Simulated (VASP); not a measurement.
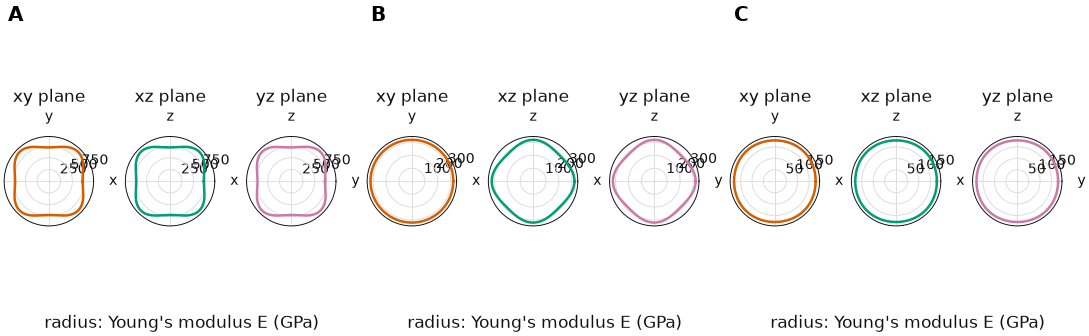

Each panel shows the Young's modulus as a function of direction in the xy, xz and yz planes for one of these solids: AlN, P6_3mc (No. 186), 10.6 Å³/atom; BN, F-43m (No. 216), 6.0 Å³/atom; CaO, Fm-3m (No. 225), 14.2 Å³/atom.

How it was computed, with VASP 6.6.1: plane-wave DFT, no spin polarisation; elastic constants in Voigt order on the axes of the given cell. Level: PBE.

### Match the panels to the solids.

A is BN (E along x, y, z: 719, 719, 719 GPa); B is AlN (E along x, y, z: 320, 320, 320 GPa); C is CaO (E along x, y, z: 178, 178, 178 GPa).

Cost: 3 timed runs behind this (inputs of 2 to 4 atoms) took 3.9 to 16 min of wall time each, on 1 to 4 MPI ranks of various Intel Xeon processors. The hosts were shared with other jobs.
